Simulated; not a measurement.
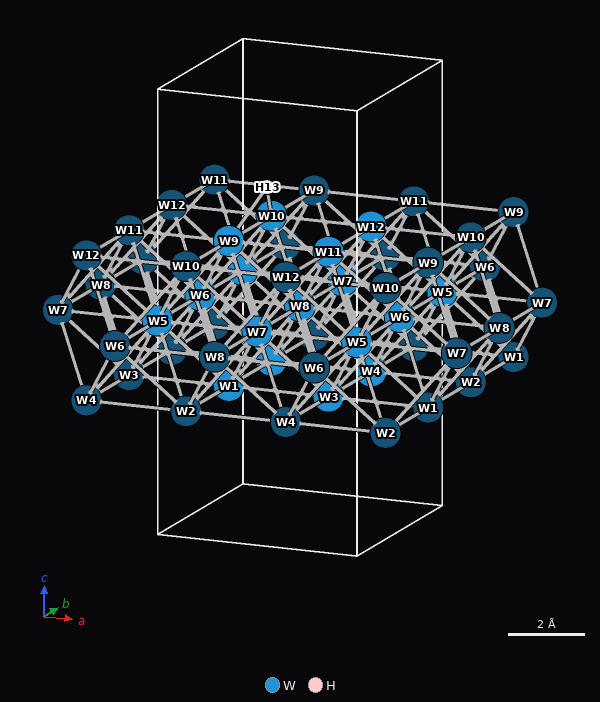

*The input geometry (ball-and-stick view of the cell of the calculation, with the vacuum cut short, seen slightly off an axis; neighbours outside the cell are drawn fainter; atoms are numbered from 1 in the order of the input).*

## W12H: single-point calculation

W12H (slab, 13 atoms in the cell), computed with DFT, PBE, plane waves, PAW, PAW set soft_1, no spin polarisation.

The structure derives from an entry of the Crystallography Open Database. Figures and captions count atoms from 1; the log counts them from 0 in places.

## The program's output
```
Engine: dft, aarch64-unknown-linux-gnu
Pseudopotentials: kind: paw
Pseudopotential: W, paw, valence charge 14, recommended cutoff 420 eV (normal), [file]
Pseudopotential: H, paw, valence charge 1, recommended cutoff 420 eV (normal), [file]
Functional definition: PBE
  parameter kappa = 0.804
  parameter beta = 0.06672455060314922
  exchange = pbe_x(kappa = kappa, mu = beta*pi^2/3)
  correlation = pbe_c(beta = beta)
Crystal: 13 atoms, lattice volume = 633.851 Å³
Basis set: ecut = 420 eV, 12501 PW (Γ)
Bands: 102, of which v1, the nominal top of the filled ones, is band 85 counted from 1 (84 counted from 0)
Symmetry: 2 space group operations
Space group: Pm (ITA 6), of the structure as read, at distance tolerance 8.6e-5 Å
k-points: 9 of 25 (time reversal used)
Non-local potential: W, projectors of the file, l = 0: 3, l = 1: 2, l = 2: 2, l = 3: 1
Non-local potential: H, projectors of the file, l = 0: 2, l = 1: 1
PAW form: soft (Blöchl's): semilocal exchange-correlation on the pseudo side does not see the compensation charge
PAW one-centre angular grid: W, 590 points (default); XC on 64 Gauss nodes
PAW one-centre angular grid: H, 110 points (default); XC on 64 Gauss nodes
Initial density: superposition of atomic densities (neutral atoms: chi_scale 0, normalization atom)
Initial wavefunctions: pseudopotential atomic-orbital guess
Functional: x = pbe(κ = 0.804, μ = 0.2195149727645171), c = pbe(β = 0.06672455060314922)
SCF iter   1: F=—  HF=-124637.521606 eV  |F-HF|=—  |Δ(HF+E_count)|=         —  Δρ=4.46e-2  dr2=8.12e1  ethr=3.10e-3  p=0.000 e·Å  D=4.88e-8 V/Å  ΔV_dip=-0.00 eV  dr2_dipole=6.00e-1  V_vac-E_F(+/−)=6.90/6.90 eV  ⟨swp⟩=8.3  Hψ=4207  notcnv=0
efield: sawtooth ramp at fractional position 0.8173 (placed from the atoms, in the widest stretch of the axis that holds none; the zero of the levels goes with the place), width 0.0400; the density the first Hamiltonian is built on has a dipole p = 0.000 e·Å; the dipole correction subtracts the counter field D = 4.88e-8 V/Å, which shifts the + side's vacuum level by -0.00 eV against the − side's; the planar-averaged density in the ramp window peaks in size at 1.5e-6 e/Å³
preconditioner: auto → LDOS  [metal: Δε(μ)=0.008 eV  Ē_g=4.370 eV  σ=0.100 eV  W_gap=0.04  n_scr=92 (ndim 8)  ℏωp=12.6 eV  f_vac=0.572  D(μ)=16.72/eV (n_scr^D=92)  β→1.0]
SCF iter   2: F=—  HF=-124630.473638 eV  |F-HF|=—  |Δ(HF+E_count)|=    7.05e0  Δρ=2.94e-2  dr2=2.38e1  ethr=3.10e-3  p=0.029 e·Å  D=8.40e-3 V/Å  ΔV_dip=-0.16 eV  dr2_dipole=1.96e-1  V_vac-E_F(+/−)=4.38/4.54 eV  ⟨swp⟩=3.8  Hψ=2178  notcnv=0  defer=54
SCF iter   3: F=—  HF=-124628.507393 eV  |F-HF|=—  |Δ(HF+E_count)|=    1.97e0  Δρ=7.33e-3  dr2=2.42e0  ethr=3.10e-3  p=0.007 e·Å  D=2.07e-3 V/Å  ΔV_dip=-0.04 eV  dr2_dipole=6.38e-4  V_vac-E_F(+/−)=5.08/5.12 eV  ⟨swp⟩=3.1  Hψ=1842  notcnv=0  defer=55
SCF iter   4: F=—  HF=-124628.322330 eV  |F-HF|=—  |Δ(HF+E_count)|=   1.85e-1  Δρ=1.66e-3  dr2=4.07e-2  ethr=1.43e-3  p=0.009 e·Å  D=2.55e-3 V/Å  ΔV_dip=-0.05 eV  dr2_dipole=5.41e-3  V_vac-E_F(+/−)=4.79/4.84 eV  ⟨swp⟩=2.0  Hψ=1256  notcnv=0  defer=55
SCF iter   5: F=—  HF=-124628.316408 eV  |F-HF|=—  |Δ(HF+E_count)|=   5.92e-3  Δρ=7.80e-4  dr2=6.58e-3  ethr=2.41e-5  p=0.004 e·Å  D=1.27e-3 V/Å  ΔV_dip=-0.02 eV  dr2_dipole=4.16e-8  V_vac-E_F(+/−)=4.71/4.74 eV  ⟨swp⟩=3.3  Hψ=1931  notcnv=0  defer=55
SCF iter   6: F=—  HF=-124628.317167 eV  |F-HF|=—  |Δ(HF+E_count)|=   7.60e-4  Δρ=3.75e-4  dr2=1.52e-3  ethr=3.90e-6  p=0.004 e·Å  D=1.08e-3 V/Å  ΔV_dip=-0.02 eV  dr2_dipole=5.02e-5  V_vac-E_F(+/−)=4.69/4.71 eV  ⟨swp⟩=2.0  Hψ=1235  notcnv=0  defer=55
SCF iter   7: F=—  HF=-124628.317516 eV  |F-HF|=—  |Δ(HF+E_count)|=   3.49e-4  Δρ=1.47e-4  dr2=1.85e-4  ethr=8.96e-7  p=0.003 e·Å  D=9.67e-4 V/Å  ΔV_dip=-0.02 eV  dr2_dipole=9.39e-6  V_vac-E_F(+/−)=4.68/4.70 eV  ⟨swp⟩=2.0  Hψ=1221  notcnv=0  defer=55
SCF iter   8: F=—  HF=-124628.317642 eV  |F-HF|=—  |Δ(HF+E_count)|=   1.26e-4  Δρ=5.51e-5  dr2=2.55e-5  ethr=1.10e-7  p=0.003 e·Å  D=8.51e-4 V/Å  ΔV_dip=-0.02 eV  dr2_dipole=1.91e-6  V_vac-E_F(+/−)=4.67/4.69 eV  ⟨swp⟩=2.0  Hψ=1222  notcnv=0  defer=55
SCF iter   9: F=—  HF=-124628.317463 eV  |F-HF|=—  |Δ(HF+E_count)|=   1.79e-4  Δρ=1.87e-5  dr2=1.40e-6  ethr=1.51e-8  p=0.003 e·Å  D=8.10e-4 V/Å  ΔV_dip=-0.02 eV  dr2_dipole=2.63e-8  V_vac-E_F(+/−)=4.67/4.69 eV  ⟨swp⟩=2.0  Hψ=1247  notcnv=0  defer=55
SCF iter  10: F=—  HF=-124628.317466 eV  |F-HF|=—  |Δ(HF+E_count)|=   3.40e-6  Δρ=7.31e-6  dr2=2.53e-7  ethr=8.29e-10  p=0.003 e·Å  D=7.97e-4 V/Å  ΔV_dip=-0.02 eV  dr2_dipole=3.19e-9  V_vac-E_F(+/−)=4.67/4.69 eV  ⟨swp⟩=3.3  Hψ=1841  notcnv=0  defer=55
SCF iter  11: F=-124628.317467 eV  HF=-124628.317466 eV  |F-HF|=1.27e-7  |Δ(HF+E_count)|=   5.50e-7  Δρ=3.16e-6  dr2=3.92e-8  ethr=5.92e-11  p=0.003 e·Å  D=7.89e-4 V/Å  ΔV_dip=-0.02 eV  dr2_dipole=2.36e-9  V_vac-E_F(+/−)=4.67/4.69 eV  ⟨swp⟩=16.0  Hψ=4523  notcnv=0
SCF 1 converged in 11 iterations: F = -124628.317467 eV  dr2 = 3.92e-8
  greatest PAW one-centre occupation: 0.999 electrons in one spin orbital (limit 2), on the W atom at site 5 (counted from 0), in its partial waves of l = 0
```

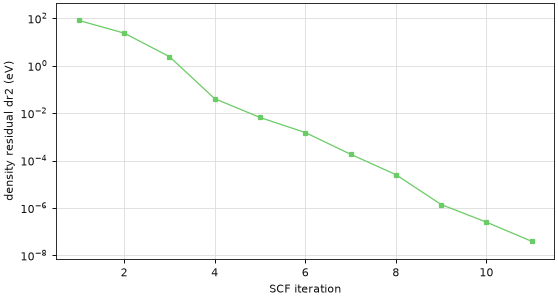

*Convergence of the self-consistent field: density residual dr2 against the SCF iteration.*

The residual falls at every step.

```
SCF converged after 11 iterations
Free energy (F): -124628.317467 eV
Harris-Foulkes:  -124628.317466 eV  (|F-HF|=1.27e-7)
Internal energy: -124628.188052 eV  (E = F + TS)
E sigma→0 (E₀):  -124628.252759 eV
Entropy (-TS):   -0.129415 eV (-9.955 meV/atom)
Fermi energy:    3.531629 eV
Dipole field:    D = 0.000826 V/Å  (p = 0.002892 e·Å, saw-weighted, corrected)
Work function:   Φ+ = 4.6718 eV   Φ− = 4.6878 eV
Levels:          The Fermi level and band energies are counted from a zero that moves with the ramp; work functions are not
--- Per-component energies (eV) ---
  E_band       = -4083.118090
  E_kinetic    = 5040.428760
  E_local      = -133470.424344  (includes V_loc(G=0)·N_el)
  E_nonlocal   = -296.629251
  E_hartree    = 64672.718875
  E_xc         = -3195.903256
  E_vxc        = -2753.751302  (∫ρ·V_xc dr)
  E_paw        = -102933.099726  (= ΣΔE_a)
  E_vpaw       = -1948.265816  (= ΣTr[D̂ρ^β])
  E_aug_tail   = 0.000919  (compensation charges beyond the density's cutoff)
  E_efield     = 0.000001  (sawtooth field / dipole correction)
  E_vefield    = 0.079187  (∫n·V_field dr)
  E_ewald      = 45554.719970
  E_smearing   = -0.129415  (= −TS)
  E_closure    = 0.000000  (closes the sum)
  Σ components = -124628.317467   (vs F -124628.317467, Δ=0.00e0)
--- Forces (eV/Å), atoms counted from 1 ---
  atom   1  W     -0.03147744    -0.06896996     0.02809534
  atom   2  W     -0.03147744     0.06896996     0.02809534
  atom   3  W      0.00739621     0.00199870    -0.04733694
  atom   4  W      0.00739621    -0.00199870    -0.04733694
  atom   5  W     -0.21680900     0.00000000    -0.20954587
  atom   6  W     -0.03619831     0.00000000    -0.02793262
  atom   7  W     -0.06098187     0.00000000    -0.00949843
  atom   8  W      0.07098477     0.00000000    -0.09253455
  atom   9  W      0.17473558     0.06305063     0.37310509
  atom  10  W      0.17473558    -0.06305063     0.37310509
  atom  11  W      0.07581433    -0.08586766    -0.15819611
  atom  12  W      0.07581433     0.08586766    -0.15819611
  atom  13  H     -0.20993755     0.00000000    -0.05154556
  max |Σ_I F_I| component: 2.78e-4 eV/Å
--- Band table (eV; the first three rows and the last of 9) ---
  k-point 0: bands = ["-70.2514", "-70.2340", "-70.2081", "-70.2073", "-70.1974", "-70.1959", "-70.1743", "-70.1630", "-70.0266", "-70.0007", "-69.9827", "-69.9513", "-34.8842", "-34.8830", "-34.8823", "-34.8741", "-34.8440", "-34.8144", "-34.8112", "-34.6873", "-34.6760", "-34.6254", "-34.6093", "-34.5760", "-34.4991", "-34.4982", "-34.4604", "-34.4297", "-34.2756", "-34.2617", "-34.2191", "-34.2023", "-34.1732", "-34.1725", "-34.1710", "-34.1397", "-34.1080", "-34.0645", "-34.0542", "-34.0497", "-34.0465", "-34.0377", "-34.0276", "-33.9766", "-33.9095", "-33.9087", "-33.8584", "-33.8487", "-4.4981", "-2.6873", "-1.7290", "-1.5662", "-1.5510", "-1.3436", "-1.2564", "-1.1985", "-1.0585", "-0.6643", "-0.4824", "-0.2561", "-0.1800", "0.0487", "0.1653", "0.5810", "0.8973", "1.5557", "1.6835", "1.6868", "1.7540", "1.9364", "2.1251", "2.3458", "2.3802", "2.4426", "2.6434", "2.6590", "2.7501", "3.0355", "3.1179", "3.1940", "3.1974", "3.2767", "3.2863", "3.3700", "3.6068", "3.8745", "4.1856", "4.4897", "4.6912", "4.7689", "4.8738", "4.9106", "5.1337", "5.1391", "5.2679", "5.3838", "5.5276", "5.6066", "6.0999", "6.1797", "6.3205", "6.3448"]
  k-point 1: bands = ["-70.2430", "-70.2274", "-70.2160", "-70.2049", "-70.2010", "-70.1896", "-70.1806", "-70.1693", "-70.0250", "-69.9965", "-69.9848", "-69.9548", "-34.8478", "-34.8337", "-34.8148", "-34.8114", "-34.8063", "-34.7777", "-34.7626", "-34.6849", "-34.6787", "-34.6132", "-34.5798", "-34.5254", "-34.5092", "-34.4866", "-34.4772", "-34.4434", "-34.3018", "-34.2809", "-34.2555", "-34.2309", "-34.2017", "-34.1813", "-34.1698", "-34.1590", "-34.1341", "-34.1015", "-34.0909", "-34.0780", "-34.0687", "-34.0475", "-34.0007", "-33.9985", "-33.9549", "-33.9499", "-33.8915", "-33.8523", "-3.9693", "-2.3280", "-2.0879", "-1.3566", "-1.1335", "-1.0855", "-0.9627", "-0.8850", "-0.7251", "-0.4936", "-0.1823", "-0.1571", "-0.0267", "0.0741", "0.4854", "0.7207", "1.0930", "1.1343", "1.1851", "1.2976", "1.4622", "1.8916", "1.9817", "2.2855", "2.3795", "2.4864", "2.5416", "2.5866", "2.8455", "2.9502", "3.0612", "3.1461", "3.3361", "3.3597", "3.4420", "3.4782", "3.5003", "3.7379", "3.9196", "4.0083", "4.1522", "4.5755", "4.7282", "4.7686", "4.8609", "4.9109", "5.0007", "5.1588", "5.2565", "5.5300", "5.7037", "5.7914", "5.8264", "5.8645"]
  k-point 2: bands = ["-70.2298", "-70.2289", "-70.2166", "-70.2163", "-70.1909", "-70.1907", "-70.1795", "-70.1795", "-70.0239", "-69.9928", "-69.9869", "-69.9573", "-34.8034", "-34.7862", "-34.7799", "-34.7685", "-34.7649", "-34.7582", "-34.7113", "-34.7094", "-34.7014", "-34.6993", "-34.4711", "-34.4669", "-34.4587", "-34.4491", "-34.4277", "-34.4277", "-34.3917", "-34.3872", "-34.3430", "-34.3412", "-34.1592", "-34.1519", "-34.1422", "-34.1384", "-34.1311", "-34.1236", "-34.0996", "-34.0859", "-34.0852", "-34.0717", "-34.0701", "-34.0619", "-33.9714", "-33.9522", "-33.8811", "-33.8557", "-3.1261", "-3.0007", "-2.0268", "-1.2798", "-0.9033", "-0.6322", "-0.6285", "-0.5754", "-0.3481", "-0.2715", "-0.2486", "-0.1772", "-0.0269", "0.5254", "0.5717", "0.5956", "0.6001", "1.0143", "1.0623", "1.4383", "1.4477", "1.7198", "1.7534", "2.2650", "2.3241", "2.3751", "2.4844", "2.4964", "2.8270", "2.9983", "3.1269", "3.2241", "3.2378", "3.5360", "3.5526", "3.5793", "3.6360", "3.6529", "4.0322", "4.0470", "4.0898", "4.1181", "4.2654", "4.3276", "4.3431", "4.3652", "4.8071", "4.8636", "4.9963", "5.0060", "5.5199", "5.5391", "5.6542", "5.8433"]
  k-point 8: bands = ["-70.2146", "-70.2138", "-70.2058", "-70.2054", "-70.2036", "-70.2034", "-70.1931", "-70.1929", "-70.0186", "-69.9921", "-69.9867", "-69.9633", "-34.6952", "-34.6895", "-34.6837", "-34.6815", "-34.6700", "-34.6659", "-34.6625", "-34.6590", "-34.5319", "-34.5254", "-34.5174", "-34.5146", "-34.4520", "-34.4401", "-34.4342", "-34.4317", "-34.3888", "-34.3848", "-34.3706", "-34.3701", "-34.3672", "-34.3665", "-34.3529", "-34.3526", "-34.0879", "-34.0828", "-34.0728", "-34.0689", "-34.0687", "-34.0626", "-34.0556", "-34.0489", "-34.0016", "-33.9893", "-33.9789", "-33.9697", "-2.2683", "-1.7590", "-1.7556", "-1.7491", "-1.2639", "0.0640", "0.0706", "0.0795", "0.3078", "0.4021", "0.4075", "0.4095", "0.4899", "0.8811", "0.8879", "0.8927", "0.8975", "1.3522", "1.3576", "1.3653", "1.3677", "1.5875", "1.6114", "1.6155", "1.6850", "1.7456", "1.7576", "1.7663", "2.3957", "2.9686", "2.9705", "2.9858", "3.1706", "3.4414", "3.4574", "3.4660", "3.5011", "3.5318", "3.5432", "3.5535", "3.8173", "3.8911", "3.9034", "3.9222", "4.2607", "4.2678", "4.2763", "4.2827", "4.7997", "4.9424", "4.9559", "4.9661", "5.5863", "5.5992"]
```

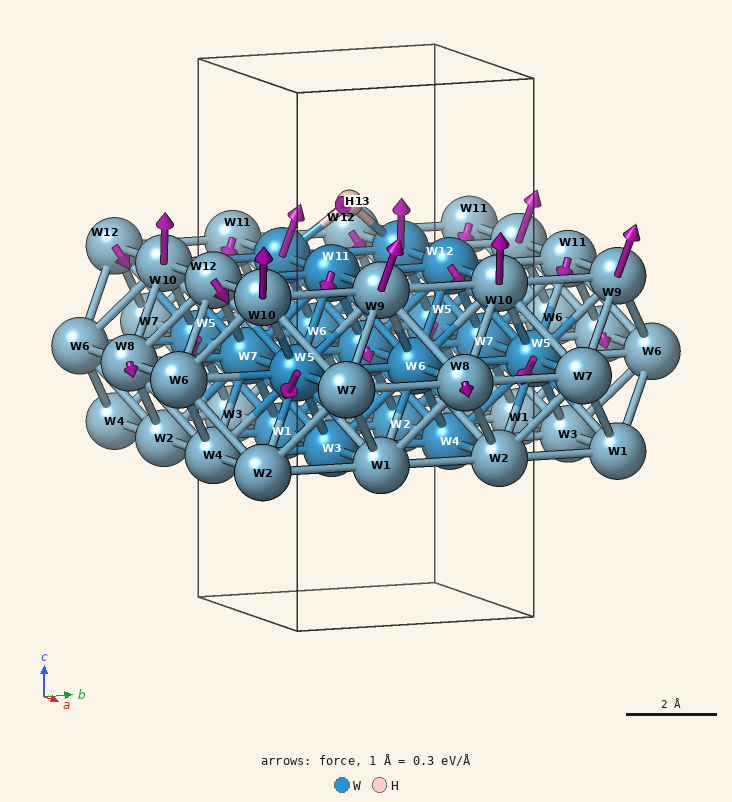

*Forces on the atoms as pink arrows (ball-and-stick view of the cell of the calculation, with the vacuum cut short, seen slightly off an axis; neighbours outside the cell are drawn fainter; atoms are numbered from 1 in the order of the input).*

The largest act on W9, W10 (0.42 eV/Å); W5 (0.30 eV/Å); H13 (0.22 eV/Å); W11, W12 (0.20 eV/Å). The geometry is not a stationary point of this energy.

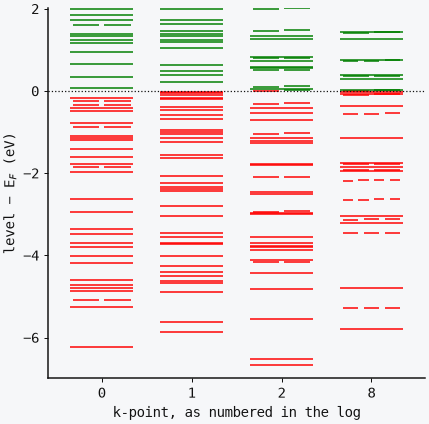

*Kohn–Sham levels near the Fermi level (dotted) at the few k-points that the log prints; levels within 0.02 eV of each other stand side by side.*

The system is metallic on the full mesh.

This output came from the following input.

## The input
```yaml
crystal:
  lattice:
    - [5.7094426449, 0.0, 0.0]
    - [0.0, 5.7094426449, 0.0]
    - [0.0, 0.0, 19.4446428923]
  atoms:
    - { symbol: W, position: [0.25, 0.25, 0.2057121862] }
    - { symbol: W, position: [0.25, 0.75, 0.2057121862] }
    - { symbol: W, position: [0.75, 0.25, 0.2057121862] }
    - { symbol: W, position: [0.75, 0.75, 0.2057121862] }
    - { symbol: W, position: [0.0, 0.0, 0.3071173008] }
    - { symbol: W, position: [0.0, 0.5, 0.3071173008] }
    - { symbol: W, position: [0.5, 0.0, 0.3071173008] }
    - { symbol: W, position: [0.5, 0.5, 0.3071173008] }
    - { symbol: W, position: [0.25, 0.25, 0.4085774646] }
    - { symbol: W, position: [0.25, 0.75, 0.4085774646] }
    - { symbol: W, position: [0.75, 0.25, 0.4085774646] }
    - { symbol: W, position: [0.75, 0.75, 0.4085774646] }
    - { symbol: H, position: [0.3333333333, 0.5, 0.4688410773] }
basis:
  xc_grid: 1
kpoints:
  mp_grid: { grid: [5, 5, 1], shift: [0.5, 0.5, 0.0] }
hamiltonian:
  xc: pbe
  pseudopotentials: { kind: paw, paw: { folder: soft_1 } }
scf:
  occupations: { method: gaussian, width: 0.1 }
output:
  forces: true
  eigenvalues: true
efield:
  axis: 3
  dipole_correction: true
  ramp_width: 0.04
```

Run as:
```bash
dft run input.yaml --threads 4 --pin off --max-ram 12288MiB --backend cpu --events-out ev --progress --plain --runs-dir out
```

## Summary

| quantity | value |
| --- | --- |
| outcome | converged |
| electrons treated | 169 |
| free energy | −124628.3175 eV |
| Fermi energy | 3.532 eV |
| gap on the k-point mesh | none (metallic) |
| largest force (length of the vector) | 0.417 eV/Å |
| hardware | 4 threads of Arm Neoverse N1, 98 GiB of memory available, shared host |
| wall time | 31 s (CPU time 2 min) |
| peak memory | 1.5 GiB |

## Notes

Settings chosen away from the usual ones: kpoints.mp_grid.shift set to [0.5, 0.5, 0.0]; basis.xc_grid set to 1; basis.ecutwfc removed. Spin–orbit coupling is left out, which matters for W.
